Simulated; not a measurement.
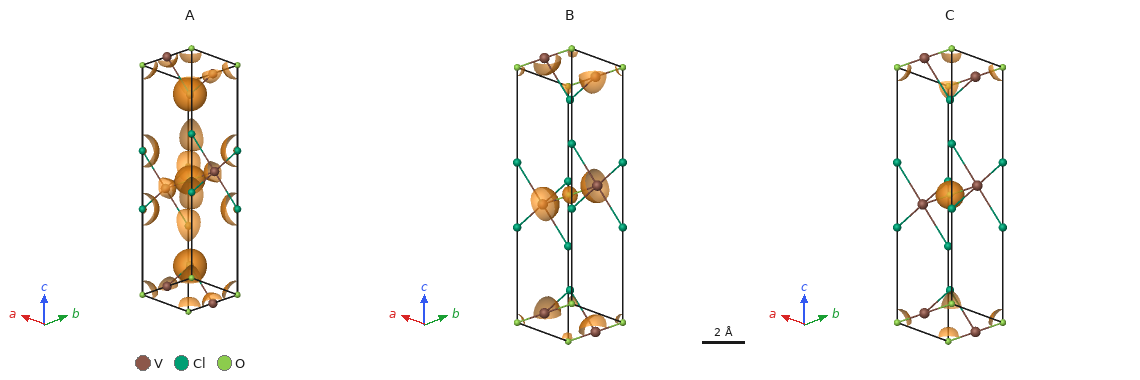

VCl$_{2}$O: densities of the states in three energy windows, as isosurfaces (each at a level of its own) in the conventional cell.

Space group Immm; the calculation finds a residual pressure of about −2 GPa at this fixed cell; spin-polarised. It comes out metallic at this level (no Hubbard term), which in such compounds can be an artefact. Net moment 1.0 μB in the 4-atom cell of the calculation; not all magnetic orders were tried. The cell comes from a database of computed structures, not from a measurement.

All numbers below come from an electronic-structure code, DFT PBE, scalar-relativistic, plane waves, PAW.

In a PAW calculation such maps are meaningful between the atoms, not at the nuclei.

```xyz
8
Lattice="3.5179 0.0000 0.0000 0.0000 3.6422 0.0000 0.0000 0.0000 13.0891" Properties=species:S:1:pos:R:3 pbc="T T T"
V     1.7589    0.0000    6.5445
V     0.0000    1.8211    0.0000
Cl    0.0000    0.0000    8.2092
Cl    1.7589    1.8211    1.6647
Cl    1.7589    1.8211   11.4244
Cl    0.0000    0.0000    4.8799
O     1.7589    1.8211    6.5445
O     0.0000    0.0000    0.0000
```

**Match the panels to the energy ranges (zero at the Fermi level): −18.3 to −17.0 eV, −6.4 to −1.1 eV and −0.7 to +4.9 eV.**

Panel A: −6.4 to −1.1 eV, a separate group of bands, mainly Cl 3p (60 %), O 2p (25 %) and V 3d (15 %).
Panel B: −0.7 to +4.9 eV, a separate group of bands that crosses the Fermi level, mainly V 3d (75 %), Cl 3p (15 %) and O 2p (10 %).
Panel C: −18.3 to −17.0 eV, a separate group of bands (semicore or deep states), mainly O 2s (85 %).
The characters are Löwdin shares on a minimal set of atomic orbitals.

Run times: of two timed runs behind this (inputs of 4 atoms), the shorter took 18 s of wall time and the longer 54 s, on 2 threads of Arm Neoverse N1. Launch command: `dft run input.yaml --threads 2 --pin off --max-ram 4096MiB --backend cpu --events-out ev --progress --plain --runs-dir out`. The hosts were shared with other jobs. The program was a development build.
